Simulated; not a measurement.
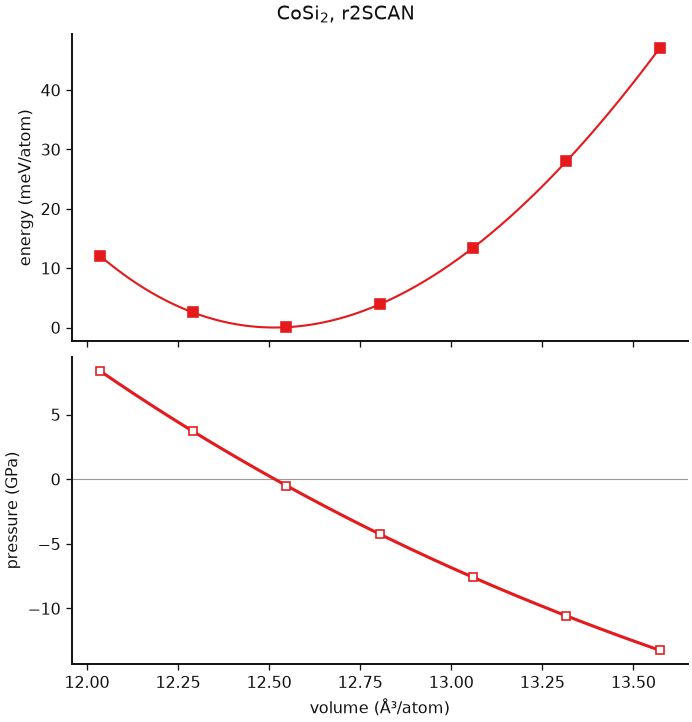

The picture above shows the energy and pressure against volume for CoSi₂, space group Fm-3m (No. 225).

Structure:
```yaml
crystal:
  lattice:
    - [0.00000, 2.67800, 2.67800]
    - [2.67800, 0.00000, 2.67800]
    - [2.67800, 2.67800, 0.00000]
  atoms:
    - { symbol: Co, position: [0.00000, 0.00000, 0.00000] }
    - { symbol: Si, position: [0.75000, 0.75000, 0.75000] }
    - { symbol: Si, position: [0.25000, 0.25000, 0.25000] }
```

Calculation: plane-wave DFT, collinear spins; energies at scaled volumes of the given cell, shape and fractions fixed, counted from the fit's minimum, third-order Birch-Murnaghan fit. Level: r2SCAN, collinear spin.

| setting | value |
| --- | --- |
| k mesh | 9×9×9 |
| occupations | Fermi–Dirac |
| smearing width | 0.05 eV |
| potentials | built-in PAW |
| wave cutoff | 500 eV |
| density cutoff | 2000 eV |

**Give the fitted equation-of-state parameters.**

A third-order Birch–Murnaghan fit gives V0 = 12.52 Å³/atom, B0 = 196 GPa and B′ = 4.6.

**How does the pressure vary with volume?**

It falls from 8.38 GPa at volume 12.04 Å³/atom to −13.23 GPa at 13.57 Å³/atom, and changes sign near 12.52 Å³/atom.

Limits of the calculation: state may lie high.

The computed values:

```json
{"volume (Å³/atom)": "12.04", "energy (meV/atom)": "12.11", "pressure (GPa)": "8.38"}
{"volume (Å³/atom)": "12.29", "energy (meV/atom)": "2.53", "pressure (GPa)": "3.69"}
{"volume (Å³/atom)": "12.55", "energy (meV/atom)": "0.05", "pressure (GPa)": "-0.50"}
{"volume (Å³/atom)": "12.80", "energy (meV/atom)": "3.91", "pressure (GPa)": "-4.25"}
{"volume (Å³/atom)": "13.06", "energy (meV/atom)": "13.42", "pressure (GPa)": "-7.59"}
{"volume (Å³/atom)": "13.32", "energy (meV/atom)": "27.99", "pressure (GPa)": "-10.57"}
{"volume (Å³/atom)": "13.57", "energy (meV/atom)": "47.04", "pressure (GPa)": "-13.23"}
```

The r2SCAN equation of state behind this (3 atoms in its input) took 55 s of wall time on 2 threads of AMD EPYC 7R43 (Zen 3). The host was shared, so the time is rough. The program was a development build.
